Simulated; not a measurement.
# TiAl$_{2}$: a changed input and its effect

System: TiAl$_{2}$ (12 atoms in the cell).
Method of run 1: DFT, PBEsol, plane waves, PAW, Ueff = 4 eV on Ti d, no spin polarisation.

The structure derives from an entry of the Crystallography Open Database. Text and figures count atoms from 1; the logs count them from 0 in places.

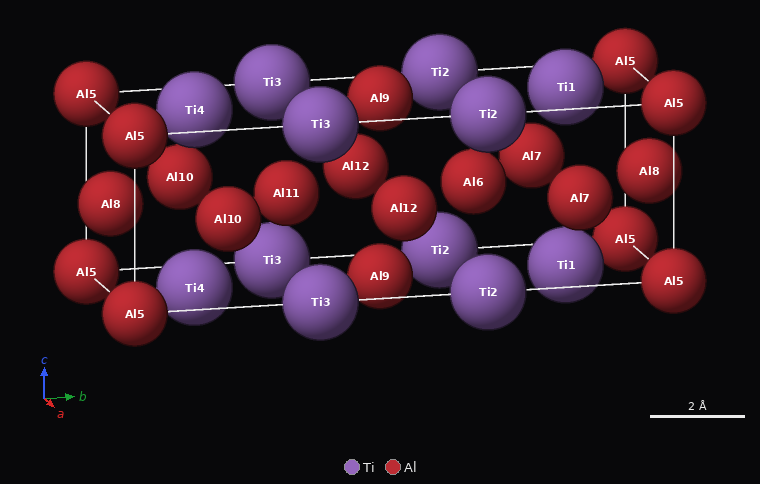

Fig. 1: The input geometry (spheres-only view of the cell of the calculation, seen slightly off an axis; atoms are numbered from 1 in the order of the input).

## Input file, run 1
```yaml
crystal:
  lattice:
    - [4.0566945951, 0.0, 0.0]
    - [0.0, 11.9755665906, 0.0]
    - [0.0, 0.0, 3.9273810873]
  atoms:
    - { symbol: Ti, position: [0.5, 0.8443633547, 0.0] }
    - { symbol: Ti, position: [0.0, 0.6556366453, 0.0] }
    - { symbol: Ti, position: [0.0, 0.3443633547, 0.0] }
    - { symbol: Ti, position: [0.5, 0.1556366453, 0.0] }
    - { symbol: Al, position: [0.0, 0.0, 0.0] }
    - { symbol: Al, position: [0.5, 0.6734822025, 0.5] }
    - { symbol: Al, position: [0.0, 0.8265177975, 0.5] }
    - { symbol: Al, position: [0.5, 0.0, 0.5] }
    - { symbol: Al, position: [0.5, 0.5, 0.0] }
    - { symbol: Al, position: [0.0, 0.1734822025, 0.5] }
    - { symbol: Al, position: [0.5, 0.3265177975, 0.5] }
    - { symbol: Al, position: [0.0, 0.5, 0.5] }
basis:
  ecutwfc: 420
kpoints:
  mp_grid: { grid: [10, 4, 10] }
hamiltonian:
  xc: pbesol
  hubbard: { sites: [{ species: Ti, l: d, u_eff: 4.0 }], double_counting: fll }
scf:
  occupations: { method: gaussian, width: 0.1 }
output:
  forces: true
  eigenvalues: true
  stress: true
```

Launched with:
```bash
dft run input.yaml --threads 1 --pin off --max-ram 2560MiB --backend cpu --events-out ev --progress --plain --runs-dir out
```

Hardware: 1 thread of Intel Xeon (Granite Rapids), 32 GiB of memory available, shared host.

## Output, shortened to warnings, some set-up lines, iterations and results (run 1)
```
Basis set: ecut = 420 eV, 3729 PW (Γ), exchange–correlation on 60×162×54 points (8 copies of the dense FFT grid, shifted against one another)
Symmetry: 16 space group operations
k-points: 108 of 400
Initial density: superposition of atomic densities (chi_scale 0.1, normalization cell, long waves of neutral atoms under a Hubbard term (reshape's long-wave potential 0.00 eV rms, cloud 2.81 Å wide))
[...]
SCF iter   1: F=—  HF=-14081.709478 eV  |F-HF|=—  |Δ(HF+E_count)|=         —  Δρ=6.06e-2  dr2=8.72e0  ethr=3.10e-3  ⟨swp⟩=7.6  Hψ=24458  notcnv=0
SCF iter   2: F=—  HF=-14080.372415 eV  |F-HF|=—  |Δ(HF+E_count)|=    1.34e0  Δρ=2.64e-2  dr2=2.05e0  ethr=3.10e-3  ⟨swp⟩=3.4  Hψ=11928  notcnv=0  defer=391
SCF iter   3: F=—  HF=-14080.603037 eV  |F-HF|=—  |Δ(HF+E_count)|=   2.31e-1  Δρ=1.62e-2  dr2=8.19e-1  ethr=2.85e-3  ⟨swp⟩=2.9  Hψ=6600  notcnv=0  defer=400
SCF iter   4: F=—  HF=-14080.665200 eV  |F-HF|=—  |Δ(HF+E_count)|=   6.22e-2  Δρ=3.36e-3  dr2=3.11e-2  ethr=1.14e-3  ⟨swp⟩=3.3  Hψ=9243  notcnv=0  defer=414
SCF iter   5: F=—  HF=-14080.677180 eV  |F-HF|=—  |Δ(HF+E_count)|=   1.20e-2  Δρ=2.93e-3  dr2=2.36e-2  ethr=4.32e-5  ⟨swp⟩=2.2  Hψ=7767  notcnv=0  defer=383
SCF iter   6: F=—  HF=-14080.673420 eV  |F-HF|=—  |Δ(HF+E_count)|=   3.76e-3  Δρ=2.99e-4  dr2=1.94e-4  ethr=3.27e-5  ⟨swp⟩=2.1  Hψ=6103  notcnv=0  defer=384
SCF iter   7: F=—  HF=-14080.673401 eV  |F-HF|=—  |Δ(HF+E_count)|=   1.87e-5  Δρ=5.54e-5  dr2=4.48e-6  ethr=2.69e-7  ⟨swp⟩=2.8  Hψ=8530  notcnv=0  defer=384
SCF iter   8: F=—  HF=-14080.673405 eV  |F-HF|=—  |Δ(HF+E_count)|=   3.89e-6  Δρ=2.42e-5  dr2=1.18e-6  ethr=6.22e-9  ⟨swp⟩=2.0  Hψ=6892  notcnv=0  defer=404
SCF iter   9: F=-14080.673406 eV  HF=-14080.673406 eV  |F-HF|=1.64e-8  |Δ(HF+E_count)|=   2.67e-7  Δρ=5.91e-6  dr2=3.94e-8  ethr=1.39e-10  ⟨swp⟩=11.0  Hψ=25908  notcnv=0
SCF 1 converged in 9 iterations: F = -14080.673406 eV  dr2 = 3.94e-8
SCF converged after 9 iterations
Free energy (F): -14080.673406 eV
Harris-Foulkes:  -14080.673406 eV  (|F-HF|=1.64e-8)
Internal energy: -14080.647638 eV  (E = F + TS)
E sigma→0 (E₀):  -14080.660522 eV
Entropy (-TS):   -0.025767 eV (-2.147 meV/atom)
Fermi energy:    10.431305 eV
--- Per-component energies (eV) ---
  E_band       = -652.054356
  E_kinetic    = 1277.581126
  E_local      = -4646.891910  (includes V_loc(G=0)·N_el)
  E_nonlocal   = 121.203434
  E_hartree    = 2012.115351
  E_xc         = -706.163105
  E_vxc        = -724.558522  (∫ρ·V_xc dr)
  E_hubbard    = 15.681092  (on-site DFT+U / exact-exchange correction)
  E_vhub       = 7.407651  (the Hubbard potential's part of the band-sum identity)
  E_paw        = -7728.861789  (= ΣΔE_a)
  E_vpaw       = -711.026501  (= ΣTr[D̂ρ^β])
  E_aug_tail   = 0.000437  (compensation charges beyond the density's cutoff)
  E_ewald      = -4426.022923
  E_core_change = 0.710649  (= ΣΔE_core)
  E_smearing   = -0.025767  (= −TS)
  E_closure    = -0.000000  (closes the sum)
  Σ components = -14080.673406   (vs F -14080.673406, Δ=0.00e0)
--- Forces (eV/Å), atoms counted from 1 ---
  atom   1  Ti     0.00000000    -0.36033893    -0.00000000
  atom   2  Ti     0.00000000     0.36033893     0.00000000
  atom   3  Ti    -0.00000000    -0.36033893    -0.00000000
  atom   4  Ti     0.00000000     0.36033893     0.00000000
  atom   5  Al     0.00000000     0.00000000     0.00000000
  atom   6  Al    -0.00000000    -0.11080011    -0.00000000
  atom   7  Al    -0.00000000     0.11080011     0.00000000
  atom   8  Al     0.00000000    -0.00000000     0.00000000
  atom   9  Al     0.00000000     0.00000000    -0.00000000
  atom  10  Al    -0.00000000    -0.11080011    -0.00000000
  atom  11  Al    -0.00000000     0.11080011     0.00000000
  atom  12  Al     0.00000000     0.00000000     0.00000000
  max |Σ_I F_I| component: 1.11e-16 eV/Å
--- Stress (GPa, compression-positive) ---
       -3.937631      -0.000000      -0.000000
       -0.000000       1.389885       0.000000
       -0.000000       0.000000       4.745410
  P = ⅓ Tr σ = 0.7326 GPa (7.326 kbar)
Occupation matrices written to [file]
```

The input of run 2 differs as follows (lines with − go, lines with + come):
```diff
-    - [4.0566945951, 0.0, 0.0]
-    - [0.0, 11.9755665906, 0.0]
-    - [0.0, 0.0, 3.9273810873]
+    - [3.9006678799, 0.0, 0.0]
+    - [0.0, 12.0525533433, 0.0]
+    - [0.0, 0.0, 3.9724249773]
-    - { symbol: Ti, position: [0.5, 0.8443633547, 0.0] }
-    - { symbol: Ti, position: [0.0, 0.6556366453, 0.0] }
-    - { symbol: Ti, position: [0.0, 0.3443633547, 0.0] }
-    - { symbol: Ti, position: [0.5, 0.1556366453, 0.0] }
+    - { symbol: Ti, position: [0.5, 0.8437800177, 0.0] }
+    - { symbol: Ti, position: [0.0, 0.6562199823, 0.0] }
+    - { symbol: Ti, position: [0.0, 0.3437800177, 0.0] }
+    - { symbol: Ti, position: [0.5, 0.1562199823, 0.0] }
-    - { symbol: Al, position: [0.5, 0.6734822025, 0.5] }
-    - { symbol: Al, position: [0.0, 0.8265177975, 0.5] }
+    - { symbol: Al, position: [0.5, 0.6729037618, 0.5] }
+    - { symbol: Al, position: [0.0, 0.8270962382, 0.5] }
-    - { symbol: Al, position: [0.0, 0.1734822025, 0.5] }
-    - { symbol: Al, position: [0.5, 0.3265177975, 0.5] }
+    - { symbol: Al, position: [0.0, 0.1729037618, 0.5] }
+    - { symbol: Al, position: [0.5, 0.3270962382, 0.5] }
-  hubbard: { sites: [{ species: Ti, l: d, u_eff: 4.0 }], double_counting: fll }
```

Predict how the results change.

The total energies belong to different models, so their difference says nothing on which is more stable or more accurate. The pressure goes from 0.73 to 0.00 GPa. The largest force goes from 0.360 to 0.002 eV/Å. The volume per atom goes from 15.90 to 15.56 Å³. The SCF takes 6 iterations against 9. The plane waves at Γ go from 3729 to 3669. On the same kind of shared host run 2 took about 0.47 times as long. The two runs start from different initial densities, which also moves the count.

## Output, shortened to warnings, some set-up lines, iterations and results (run 2)
```
Basis set: ecut = 420 eV, 3669 PW (Γ), exchange–correlation on 54×162×54 points (8 copies of the dense FFT grid, shifted against one another)
Symmetry: 16 space group operations
k-points: 108 of 400
Initial density: superposition of atomic densities (neutral atoms: chi_scale 0, normalization atom), corrected by the library's trained network
[...]
SCF iter   1: F=—  HF=-14097.206746 eV  |F-HF|=—  |Δ(HF+E_count)|=         —  Δρ=3.84e-3  dr2=2.36e-2  ethr=1.77e-3  ⟨swp⟩=7.0  Hψ=23659  notcnv=0
SCF iter   2: F=—  HF=-14097.202078 eV  |F-HF|=—  |Δ(HF+E_count)|=   4.67e-3  Δρ=1.94e-3  dr2=7.73e-3  ethr=3.28e-5  ⟨swp⟩=2.3  Hψ=8550  notcnv=0  defer=1
SCF iter   3: F=—  HF=-14097.200213 eV  |F-HF|=—  |Δ(HF+E_count)|=   1.87e-3  Δρ=3.15e-4  dr2=4.71e-4  ethr=1.07e-5  ⟨swp⟩=2.5  Hψ=7793  notcnv=0  defer=1
SCF iter   4: F=—  HF=-14097.200114 eV  |F-HF|=—  |Δ(HF+E_count)|=   9.85e-5  Δρ=8.41e-5  dr2=1.71e-5  ethr=6.55e-7  ⟨swp⟩=2.0  Hψ=6840  notcnv=0  defer=1
SCF iter   5: F=—  HF=-14097.200245 eV  |F-HF|=—  |Δ(HF+E_count)|=   1.31e-4  Δρ=2.16e-5  dr2=1.14e-6  ethr=2.38e-8  ⟨swp⟩=2.2  Hψ=6789  notcnv=0  defer=1
SCF iter   6: F=-14097.200245 eV  HF=-14097.200245 eV  |F-HF|=4.56e-8  |Δ(HF+E_count)|=   2.04e-7  Δρ=6.18e-6  dr2=8.16e-8  ethr=1.39e-10  ⟨swp⟩=9.0  Hψ=21545  notcnv=0
SCF 1 converged in 6 iterations: F = -14097.200245 eV  dr2 = 8.16e-8
SCF converged after 6 iterations
Free energy (F): -14097.200245 eV
Harris-Foulkes:  -14097.200245 eV  (|F-HF|=4.56e-8)
Internal energy: -14097.172855 eV  (E = F + TS)
E sigma→0 (E₀):  -14097.186550 eV
Entropy (-TS):   -0.027390 eV (-2.282 meV/atom)
Fermi energy:    10.468208 eV
--- Per-component energies (eV) ---
  E_band       = -622.205297
  E_kinetic    = 1285.210279
  E_local      = -4646.528282  (includes V_loc(G=0)·N_el)
  E_nonlocal   = 125.216877
  E_hartree    = 2028.218929
  E_xc         = -707.835996
  E_vxc        = -726.806659  (∫ρ·V_xc dr)
  E_paw        = -7731.835307  (= ΣΔE_a)
  E_vpaw       = -715.735314  (= ΣTr[D̂ρ^β])
  E_aug_tail   = 0.000444  (compensation charges beyond the density's cutoff)
  E_ewald      = -4450.330449
  E_core_change = 0.710649  (= ΣΔE_core)
  E_smearing   = -0.027390  (= −TS)
  E_closure    = -0.000000  (closes the sum)
  Σ components = -14097.200245   (vs F -14097.200245, Δ=0.00e0)
--- Forces (eV/Å), atoms counted from 1 ---
  atom   1  Ti     0.00000000    -0.00164404     0.00000000
  atom   2  Ti     0.00000000     0.00164404     0.00000000
  atom   3  Ti     0.00000000    -0.00164404     0.00000000
  atom   4  Ti     0.00000000     0.00164404     0.00000000
  atom   5  Al     0.00000000     0.00000000    -0.00000000
  atom   6  Al    -0.00000000    -0.00159769    -0.00000000
  atom   7  Al     0.00000000     0.00159769     0.00000000
  atom   8  Al    -0.00000000     0.00000000     0.00000000
  atom   9  Al    -0.00000000     0.00000000    -0.00000000
  atom  10  Al    -0.00000000    -0.00159769    -0.00000000
  atom  11  Al     0.00000000     0.00159769     0.00000000
  atom  12  Al    -0.00000000     0.00000000     0.00000000
  max |Σ_I F_I| component: 4.34e-19 eV/Å
--- Stress (GPa, compression-positive) ---
       -0.011011       0.000000       0.000000
        0.000000       0.016669       0.000000
        0.000000       0.000000      -0.003916
  P = ⅓ Tr σ = 0.0006 GPa (0.006 kbar)
```

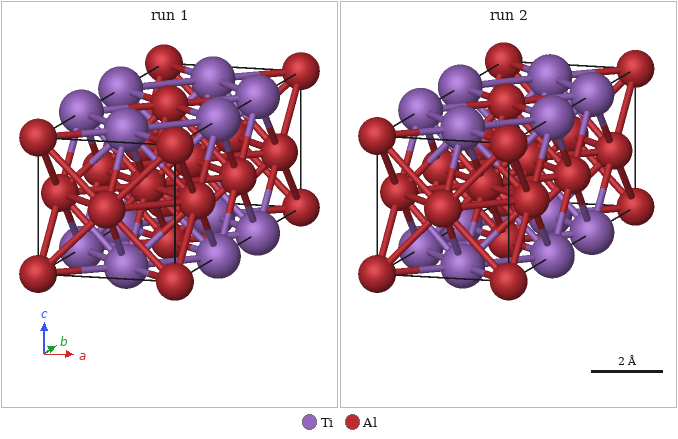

Fig. 2: The two input geometries at one scale (ball-and-stick view of the cell of the calculation, seen slightly off an axis). The largest moves relative to the cell, 0.007 Å, are those of Ti and Al atoms. Largest moves by element: Ti 0.007 Å, Al 0.007 Å. (The mean shift of all atoms is removed.) Cell: a 4.057 → 3.901 Å (−3.8 %), b 11.976 → 12.053 Å (+0.6 %), c 3.927 → 3.972 Å (+1.1 %). Volume −2.1 %. Among the contacts that change: Ti–Ti 3.037 → 2.986 Å, Al–Al 2.904 → 2.854 Å, Al–Ti 2.755 → 2.711 Å, Al–Ti 2.831 → 2.791 Å.

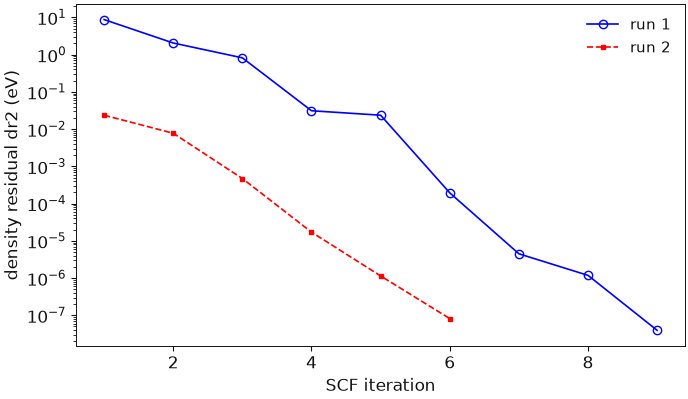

Fig. 3: Convergence of the two runs: density residual dr2 against the SCF iteration. Run 1 takes 9 iterations in all, and run 2 takes 6.

## The two runs side by side

```tsv
quantity	run 1	run 2
outcome	converged	converged
free energy per atom (eV)	−1173.3895	−1174.7667
energy per atom, smearing taken to zero (eV)	−1173.3884	−1174.7655
gap on the mesh (eV)	0.00	0.00
pressure (GPa)	0.73	0.00
volume per atom (Å³)	15.90	15.56
largest force (eV/Å)	0.360	0.002
SCF iterations	9	6
irreducible k-points	108	108
plane waves at Γ	3729	3669
wall time (shared host)	56 s	26 s
```
